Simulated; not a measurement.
System: ZnS, space group P6_3mc (No. 186).

Starting cell:
```xyz
4
Lattice="3.8110 0.0000 0.0000 -1.9055 3.3004 0.0000 0.0000 0.0000 6.2340" Properties=species:S:1:pos:R:3 pbc="T T T"
Zn    0.0000    2.2003    0.0000
Zn    1.9055    1.1001    3.1170
S     0.0000    2.2003    2.4001
S     1.9055    1.1001    5.5171
```

Input of one of the runs behind the figure:
```
crystal:
  lattice:
    - [3.8109987816, 0.0, 0.0]
    - [-1.9054993908, 3.3004217586, 0.0]
    - [0.0, 0.0, 6.234]
  atoms:
    - { symbol: Zn, position: [0.3333333333, 0.6666666667, 0.0] }
    - { symbol: Zn, position: [0.6666666667, 0.3333333333, 0.5] }
    - { symbol: S, position: [0.3333333333, 0.6666666667, 0.385] }
    - { symbol: S, position: [0.6666666667, 0.3333333333, 0.885] }
kpoints:
  mp_grid: { grid: [8, 8, 5] }
  band_path:
    path:
      - [0.0, 0.0, 0.0]
      - [0.5, 0.0, 0.0]
      - [0.3333333333, 0.3333333333, 0.0]
      - [0.0, 0.0, 0.0]
      - [0.0, 0.0, 0.5]
      - [0.5, 0.0, 0.5]
      - [0.3333333333, 0.3333333333, 0.5]
      - [0.0, 0.0, 0.5]
      - [0.5, 0.0, 0.5]
    npoints: 8
scf:
  occupations: { method: fermi_dirac, width: 0.03 }
hamiltonian:
  xc: pbesol
  pseudopotentials: { kind: all_electron, datasets: crystal }
output:
  forces: true
  stress: true
  eigenvalues: true
  efg: { contact_densities: true }
```

Launched with:
```bash
dft run input.yaml --threads 1 --pin off --max-ram 4096MiB --backend cpu --events-out ev --progress --plain --runs-dir out
```

Method: periodic Kohn-Sham DFT of a crystal at fixed atoms, scaled to the stated factor times the given cell; pressure positive in compression. Level: PBEsol.

- method: all-electron PAW
- relativity: scalar
- k mesh: 8×8×5
- occupations: Fermi–Dirac
- smearing width: 0.03 eV
- nucleus: Gaussian

V(given) is 19.60 Å³/atom.

What does the calculation give for the pressure against V/V(given)? The V/V(given) takes the values 0.94, 0.98, 1.00, 1.01, 1.04.

The pressure falls from 3.877 GPa at V/V(given) 0.94 to −3.886 GPa at 1.04, and changes sign near 0.98. The volume at zero pressure from a fit of the pressures is 19.3 Å³/atom. The bulk modulus from that fit is 78.7 GPa.

| V/V(given) | pressure (GPa) |
| --- | --- |
| 0.94 | 3.877 |
| 0.98 | 0.249 |
| 1.00 | −1.284 |
| 1.01 | −1.991 |
| 1.04 | −3.886 |

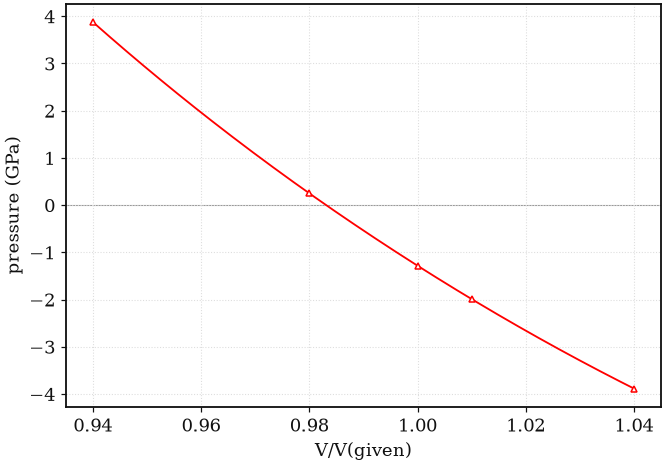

Caveats: the atomic fractions, and in a volume scan the shape, are frozen while scaling, which makes layered, chain and framework solids too stiff.

Time and hardware: 5 timed runs behind this (inputs of 4 atoms) needed 5.5 to 13 s of wall time each (median 5.6 s), on one thread of AMD EPYC 9R45 (Zen 5). The hosts were shared with other jobs. The program was a development build.
